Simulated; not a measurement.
# CaAl2Si2H4O10: band-structure calculation (part 1 of 2)

CaAl2Si2H4O10 (Cmcm, 38 atoms in the cell), computed with DFT PBEsol, scalar-relativistic, plane waves, PAW, no spin polarisation.

The structure derives from an entry of the Crystallography Open Database.

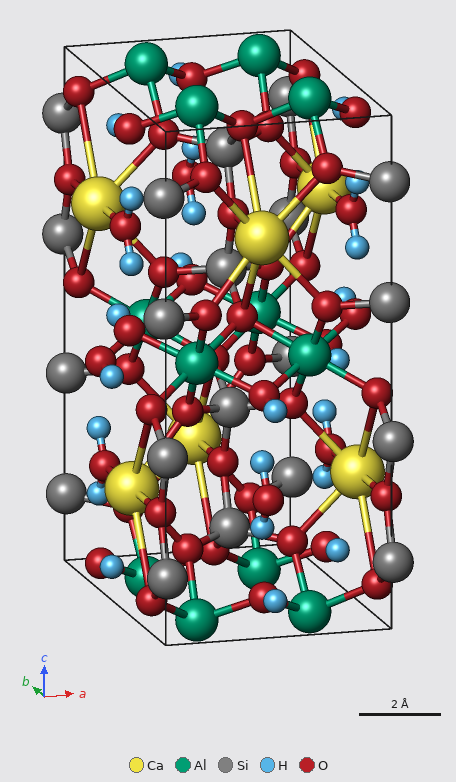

**Figure 1.** The structure (ball-and-stick view of the cell 2 times as large as that of the calculation, set on its symmetry axes, seen slightly off an axis). An atom can appear more than once, as a periodic image.

## Summary

| quantity | value |
| --- | --- |
| outcome | converged |
| space group (tolerance 0.01 Å) | Cmcm (63) |
| electrons treated | 176 |
| free energy | −19555.1652 eV |
| Fermi energy | 7.903 eV |
| gap on the k-point mesh | 5.20 eV |
| gap on the band path | 5.20 eV |
| pressure | 0.01 GPa |
| largest force (length of the vector) | 0.004 eV/Å |
| hardware | 8 threads of Intel Xeon @ 2.50GHz (Skylake/Cascade Lake), 189 GiB of memory available, shared host |
| wall time | 2.5 min (CPU time 19 min) |
| peak memory | 5 GiB |

## Input file
```yaml
crystal:
  lattice:
    - [2.9115152187, -4.4134393765, 0.0]
    - [2.9115152187, 4.4134393765, 0.0]
    - [0.0, 0.0, 13.1158808259]
  atoms:
    - { symbol: Ca, position: [0.6644346698, 0.3355653302, 0.25] }
    - { symbol: Ca, position: [0.3355653302, 0.6644346698, 0.75] }
    - { symbol: Al, position: [0.0, 0.5, 0.0] }
    - { symbol: Al, position: [0.0, 0.5, 0.5] }
    - { symbol: Al, position: [0.5, 0.0, 0.0] }
    - { symbol: Al, position: [0.5, 0.0, 0.5] }
    - { symbol: Si, position: [0.017660171, 0.982339829, 0.1324792911] }
    - { symbol: Si, position: [0.982339829, 0.017660171, 0.6324792911] }
    - { symbol: Si, position: [0.982339829, 0.017660171, 0.8675207089] }
    - { symbol: Si, position: [0.017660171, 0.982339829, 0.3675207089] }
    - { symbol: H, position: [0.3385431652, 0.6614568348, 0.1864368961] }
    - { symbol: H, position: [0.6614568348, 0.3385431652, 0.6864368961] }
    - { symbol: H, position: [0.6614568348, 0.3385431652, 0.8135631039] }
    - { symbol: H, position: [0.3385431652, 0.6614568348, 0.3135631039] }
    - { symbol: H, position: [0.4676445704, 0.5323554296, 0.0649405302] }
    - { symbol: H, position: [0.5323554296, 0.4676445704, 0.5649405302] }
    - { symbol: H, position: [0.5323554296, 0.4676445704, 0.9350594698] }
    - { symbol: H, position: [0.4676445704, 0.5323554296, 0.4350594698] }
    - { symbol: O, position: [0.948272223, 0.051727777, 0.25] }
    - { symbol: O, position: [0.051727777, 0.948272223, 0.75] }
    - { symbol: O, position: [0.8864699997, 0.6504281171, 0.1155993048] }
    - { symbol: O, position: [0.1135300003, 0.3495718829, 0.6155993048] }
    - { symbol: O, position: [0.6504281171, 0.8864699997, 0.8844006952] }
    - { symbol: O, position: [0.3495718829, 0.1135300003, 0.3844006952] }
    - { symbol: O, position: [0.1135300003, 0.3495718829, 0.8844006952] }
    - { symbol: O, position: [0.8864699997, 0.6504281171, 0.3844006952] }
    - { symbol: O, position: [0.3495718829, 0.1135300003, 0.1155993048] }
    - { symbol: O, position: [0.6504281171, 0.8864699997, 0.6155993048] }
    - { symbol: O, position: [0.8600153391, 0.1399846609, 0.0642979651] }
    - { symbol: O, position: [0.1399846609, 0.8600153391, 0.5642979651] }
    - { symbol: O, position: [0.1399846609, 0.8600153391, 0.9357020349] }
    - { symbol: O, position: [0.8600153391, 0.1399846609, 0.4357020349] }
    - { symbol: O, position: [0.3576997505, 0.6423002495, 0.0536096563] }
    - { symbol: O, position: [0.6423002495, 0.3576997505, 0.5536096563] }
    - { symbol: O, position: [0.6423002495, 0.3576997505, 0.9463903437] }
    - { symbol: O, position: [0.3576997505, 0.6423002495, 0.4463903437] }
    - { symbol: O, position: [0.3989071548, 0.6010928452, 0.25] }
    - { symbol: O, position: [0.6010928452, 0.3989071548, 0.75] }
basis:
  ecutwfc: 420
kpoints:
  mp_grid: { grid: [6, 6, 2] }
  band_path:
    path:
      - [[0.0, 0.0, 0.0], [-0.5, 0.5, 0.0], [-0.35879873, 0.64120127, 0.0]]
      - [[0.35879873, 0.35879873, 0.0], [0.0, 0.0, 0.0], [0.0, 0.0, 0.5], [0.35879873, 0.35879873, 0.5]]
      - [[-0.35879873, 0.64120127, 0.5], [-0.5, 0.5, 0.5], [-0.5, 0.5, 0.0]]
      - [[0.0, 0.0, 0.0], [0.0, 0.5, 0.0], [0.0, 0.5, 0.5], [0.0, 0.0, 0.5], [-0.5, 0.5, 0.5]]
    npoints: 10
hamiltonian:
  xc: pbesol
scf:
  occupations: { method: gaussian, width: 0.02 }
  n_extra_bands: 95
output:
  forces: true
  stress: true
  eigenvalues: true
  populations: true
  dos: { projected: true, de: 0.02, nscf_kmesh: { grid: [9, 9, 3] } }
  bader: false
  write_density: true
  write_potential: true
  elf: true
  volumetric_format: npy
```

Launch command:
```bash
dft run input.yaml --threads 8 --pin off --max-ram 22528MiB --backend cpu --events-out ev --progress --plain --runs-dir out
```

## Log
```
scf.n_extra_bands = 95 over 88 filled bands (N_el = 176.0): the run solves 183 bands
Engine: dft, x86_64-unknown-linux-gnu
Pseudopotentials: kind: paw
Pseudopotential: Ca, paw, valence charge 10, recommended cutoff 420 eV (normal), Ca.paw
Pseudopotential: Al, paw, valence charge 3, recommended cutoff 420 eV (normal), Al.paw
Pseudopotential: Si, paw, valence charge 4, recommended cutoff 420 eV (normal), Si.paw
Pseudopotential: H, paw, valence charge 1, recommended cutoff 420 eV (normal), H.paw
Pseudopotential: O, paw, valence charge 6, recommended cutoff 420 eV (normal), O.paw
Functional definition: PBEsol
  exchange = pbesol_x
  correlation = pbesol_c
Crystal: 38 atoms, lattice volume = 337.073 Å³
Basis set: ecut = 420 eV, 6605 PW (Γ), exchange–correlation on 72×72×180 points (8 copies of the dense FFT grid, shifted against one another)
Bands: 183, of which v1, the nominal top of the filled ones, is band 88 counted from 1 (87 counted from 0)
Symmetry: 8 space group operations
Space group: Cmcm (ITA 63), of the structure as read, at distance tolerance 7.0e-5 Å
k-points: 26 of 72
Non-local potential: Ca, projectors of the file, l = 0: 3, l = 1: 2, l = 2: 2
Non-local potential: Al, projectors of the file, l = 0: 2, l = 1: 2, l = 2: 1
Non-local potential: Si, projectors of the file, l = 0: 2, l = 1: 2, l = 2: 2
Non-local potential: H, projectors of the file, l = 0: 2, l = 1: 1
Non-local potential: O, projectors of the file, l = 0: 2, l = 1: 2, l = 2: 1
PAW form: soft (Blöchl's): semilocal exchange-correlation on the pseudo side does not see the compensation charge
PAW frozen core: Ca, regenerated for the run's functional, and the local potential with it (the file was generated under x = pbe(κ = 0.804, μ = 0.2195149727645171), c = pbe(β = 0.06672455060314922))
PAW frozen core: Al, regenerated for the run's functional, and the local potential with it (the file was generated under x = pbe(κ = 0.804, μ = 0.2195149727645171), c = pbe(β = 0.06672455060314922))
PAW frozen core: Si, regenerated for the run's functional, and the local potential with it (the file was generated under x = pbe(κ = 0.804, μ = 0.2195149727645171), c = pbe(β = 0.06672455060314922))
PAW frozen core: O, regenerated for the run's functional, and the local potential with it (the file was generated under x = pbe(κ = 0.804, μ = 0.2195149727645171), c = pbe(β = 0.06672455060314922))
PAW one-centre angular grid: Ca, 110 points (default); XC on 64 Gauss nodes
PAW one-centre angular grid: Al, 110 points (default); XC on 64 Gauss nodes
PAW one-centre angular grid: Si, 110 points (default); XC on 64 Gauss nodes
PAW one-centre angular grid: H, 110 points (default); XC on 64 Gauss nodes
PAW one-centre angular grid: O, 110 points (default); XC on 64 Gauss nodes
Initial density: superposition of atomic densities (neutral atoms: chi_scale 0, normalization atom), corrected by the library's trained network
Initial wavefunctions: pseudopotential atomic-orbital guess
Functional: x = pbesol(κ = 0.804, μ = 0.12345679012345678), c = pbesol(β = 0.046)
SCF iter   1: F=—  HF=-19555.301217 eV  |F-HF|=—  |Δ(HF+E_count)|=         —  Δρ=1.31e-2  dr2=4.51e-1  ethr=1.77e-3  ⟨swp⟩=6.0  Hψ=23349  notcnv=0  defer=1193
preconditioner: auto → Resta (q_TF=auto, 2.448 Å⁻¹)  ε∞=2.6  [insulator: Δε(μ)=5.069 eV  Ē_g=21.098 eV  σ=0.020 eV  W_gap=1.00  n_scr=86 (ndim 8)  ℏωp=26.5 eV  f_vac=0.010  D(μ)=0.00/eV (n_scr^D=0)  ε∞_Penn≈2.6]
SCF iter   2: F=—  HF=-19555.186902 eV  |F-HF|=—  |Δ(HF+E_count)|=   1.14e-1  Δρ=5.19e-3  dr2=8.60e-2  ethr=2.56e-4  ⟨swp⟩=2.0  Hψ=5698  notcnv=0  defer=2257
SCF iter   3: F=—  HF=-19555.164926 eV  |F-HF|=—  |Δ(HF+E_count)|=   2.20e-2  Δρ=8.90e-4  dr2=2.04e-3  ethr=4.89e-5  ⟨swp⟩=2.0  Hψ=4493  notcnv=0  defer=2257
SCF iter   4: F=—  HF=-19555.164700 eV  |F-HF|=—  |Δ(HF+E_count)|=   2.27e-4  Δρ=4.08e-4  dr2=4.74e-4  ethr=1.16e-6  ⟨swp⟩=3.5  Hψ=5893  notcnv=0  defer=2257
SCF iter   5: F=—  HF=-19555.164585 eV  |F-HF|=—  |Δ(HF+E_count)|=   1.15e-4  Δρ=7.67e-5  dr2=2.09e-5  ethr=2.69e-7  ⟨swp⟩=2.2  Hψ=4117  notcnv=0  defer=2257
SCF iter   6: F=—  HF=-19555.165239 eV  |F-HF|=—  |Δ(HF+E_count)|=   6.55e-4  Δρ=3.21e-5  dr2=2.71e-6  ethr=1.19e-8  ⟨swp⟩=2.1  Hψ=4844  notcnv=0  defer=2257
SCF iter   7: F=—  HF=-19555.165239 eV  |F-HF|=—  |Δ(HF+E_count)|=   6.08e-7  Δρ=8.21e-6  dr2=1.73e-7  ethr=1.54e-9  ⟨swp⟩=2.2  Hψ=4454  notcnv=0  defer=2257
SCF iter   8: F=-19555.165239 eV  HF=-19555.165239 eV  |F-HF|=6.74e-9  |Δ(HF+E_count)|=   4.11e-8  Δρ=1.90e-6  dr2=1.02e-8  ethr=5.68e-11  ⟨swp⟩=20.2  Hψ=41237  notcnv=0
SCF 1 converged in 8 iterations: F = -19555.165239 eV  dr2 = 1.02e-8
  greatest PAW one-centre occupation: 0.996 electrons in one spin orbital (limit 2), on the Ca atom at site 1 (counted from 0), in its partial waves of l = 0
```

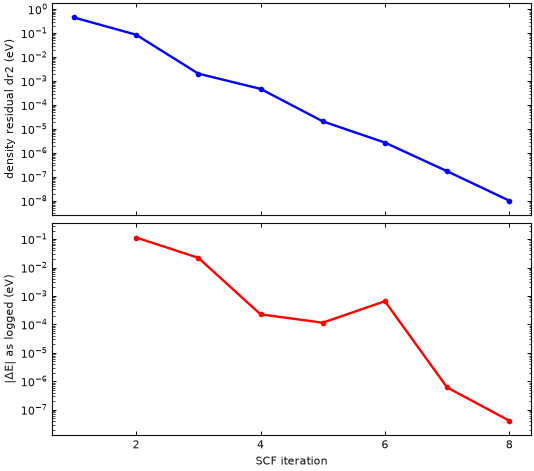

**Figure 2.** Convergence of the self-consistent field: density residual dr2 and size of the energy change against the SCF iteration. The residual falls at every step.

```
NSCF: frozen V_eff on 114 k-points
NSCF: frozen V_eff on 50 k-points
SCF converged after 8 iterations
Free energy (F): -19555.165239 eV
Harris-Foulkes:  -19555.165239 eV  (|F-HF|=6.74e-9)
Internal energy: -19555.165239 eV  (E = F + TS)
E sigma→0 (E₀):  -19555.165239 eV
Fermi energy:    7.902537 eV
--- Per-component energies (eV) ---
  E_band       = -524.791693
  E_kinetic    = 4501.314066
  E_local      = -8934.703527  (includes V_loc(G=0)·N_el)
  E_nonlocal   = 1243.203907
  E_hartree    = 3093.486624
  E_xc         = -2194.555412
  E_vxc        = -2631.861371  (∫ρ·V_xc dr)
  E_paw        = -8553.402477  (= ΣΔE_a)
  E_vpaw       = -889.755317  (= ΣTr[D̂ρ^β])
  E_aug_tail   = 0.041484  (compensation charges beyond the density's cutoff)
  E_ewald      = -8711.696048
  E_core_change = 1.146146  (= ΣΔE_core)
  E_smearing   = -0.000000  (= −TS)
  E_closure    = -0.000000  (closes the sum)
  Σ components = -19555.165239   (vs F -19555.165239, Δ=0.00e0)
--- Forces (eV/Å), atoms counted from 1 ---
  atom   1  Ca    -0.00000000     0.00084284    -0.00000000
  atom   2  Ca     0.00000000    -0.00084284     0.00000000
  atom   3  Al    -0.00000000    -0.00000000     0.00000000
  atom   4  Al     0.00000000    -0.00000000     0.00000000
  atom   5  Al    -0.00000000     0.00000000    -0.00000000
  atom   6  Al     0.00000000     0.00000000     0.00000000
  atom   7  Si    -0.00000000     0.00339703     0.00107267
  atom   8  Si     0.00000000    -0.00339703     0.00107267
  atom   9  Si     0.00000000    -0.00339703    -0.00107267
  atom  10  Si    -0.00000000     0.00339703    -0.00107267
  atom  11  H      0.00000000     0.00000522    -0.00324678
  atom  12  H     -0.00000000    -0.00000522    -0.00324678
  atom  13  H     -0.00000000    -0.00000522     0.00324678
  atom  14  H      0.00000000     0.00000522     0.00324678
  atom  15  H      0.00000000    -0.00288787    -0.00146407
  atom  16  H     -0.00000000     0.00288787    -0.00146407
  atom  17  H     -0.00000000     0.00288787     0.00146407
  atom  18  H      0.00000000    -0.00288787     0.00146407
  atom  19  O     -0.00000000    -0.00341743    -0.00000000
  atom  20  O      0.00000000     0.00341743     0.00000000
  atom  21  O     -0.00159235    -0.00059633    -0.00184970
  atom  22  O      0.00159235     0.00059633    -0.00184970
  atom  23  O     -0.00159235     0.00059633     0.00184970
  atom  24  O      0.00159235    -0.00059633     0.00184970
  atom  25  O      0.00159235     0.00059633     0.00184970
  atom  26  O     -0.00159235    -0.00059633     0.00184970
  atom  27  O      0.00159235    -0.00059633    -0.00184970
  atom  28  O     -0.00159235     0.00059633    -0.00184970
  atom  29  O      0.00000000     0.00061401    -0.00155671
  atom  30  O     -0.00000000    -0.00061401    -0.00155671
  atom  31  O     -0.00000000    -0.00061401     0.00155671
  atom  32  O      0.00000000     0.00061401     0.00155671
  atom  33  O     -0.00000000    -0.00321789     0.00067584
  atom  34  O      0.00000000     0.00321789     0.00067584
  atom  35  O      0.00000000     0.00321789    -0.00067584
  atom  36  O     -0.00000000    -0.00321789    -0.00067584
  atom  37  O      0.00000000    -0.00165082     0.00000000
  atom  38  O     -0.00000000     0.00165082    -0.00000000
  max |Σ_I F_I| component: 1.04e-17 eV/Å
--- Stress (GPa, compression-positive) ---
        0.025961       0.000000       0.000000
        0.000000      -0.013544       0.000000
        0.000000       0.000000       0.014014
  P = ⅓ Tr σ = 0.0088 GPa (0.088 kbar)
--- Band table (eV; the first three rows and the last of 26) ---
  k-point 0: bands = ["-32.1358", "-32.1358", "-14.1965", "-14.0619", "-13.7284", "-13.7008", "-13.6396", "-13.5543", "-13.4308", "-13.4293", "-13.2302", "-12.9969", "-12.8854", "-12.8079", "-12.7308", "-12.4257", "-12.4011", "-12.3517", "-12.0361", "-12.0130", "-11.6325", "-11.6027", "-11.3108", "-11.3094", "-11.2910", "-11.2409", "-11.1415", "-11.1255", "-3.0402", "-2.5664", "-2.4259", "-1.8100", "-1.8028", "-1.7783", "-1.4078", "-0.9064", "-0.8597", "-0.8505", "-0.6502", "-0.2601",
      "-0.0524", "0.1471", "0.3263", "0.5362", "0.6580", "1.0355", "1.1778", "1.3895", "1.4176", "1.8216", "1.8583", "1.9347", "1.9989", "2.2394", "2.2416", "2.6385", "2.6544", "2.6853", "2.7941", "2.9056", "2.9709", "3.0259", "3.2444", "3.2521", "3.3738", "3.5059", "3.5539", "3.5568", "3.6942", "3.8664", "3.8810", "4.0179", "4.1174", "4.1186", "4.1874", "4.2017", "4.3598", "4.5309", "4.5649", "4.7394",
      "4.7480", "4.7691", "4.8048", "4.8753", "4.9384", "5.1343", "5.2325", "5.3013", "10.5038", "11.7723", "12.1175", "12.2975", "12.4219", "12.6660", "12.7509", "13.0006", "13.0176", "13.5351", "13.6315", "13.7774", "13.9654", "14.0205", "14.1372", "14.1624", "14.4289", "14.7162", "14.7879", "14.8052", "14.8632", "14.9190", "15.0237", "15.0854", "15.1381", "15.7031", "15.8146", "16.0154", "16.0692", "16.1594", "16.3259", "16.4863",
      "16.4994", "16.5415", "16.5853", "16.7706", "17.1151", "17.2845", "17.2976", "17.7020", "17.7240", "17.7653", "17.9238", "18.1982", "18.7494", "18.7781", "18.7860", "19.0970", "19.1297", "19.1665", "19.1868", "19.3348", "19.4301", "19.4873", "19.6636", "19.7135", "19.7441", "20.2276", "20.2500", "20.5771", "20.6904", "21.0855", "21.1373", "21.2846", "21.6739", "21.7637", "21.8162", "21.8701", "21.8846", "22.2278", "22.5115", "22.5429",
      "22.8804", "22.8890", "23.1069", "23.2746", "23.3381", "23.3473", "23.6423", "23.7487", "23.7774", "24.0918", "24.1488", "24.2017", "24.3487", "24.6168", "24.6323", "24.8304", "25.1334", "25.6704", "25.7887", "25.8970", "25.9685", "26.2120", "26.5491"]
```
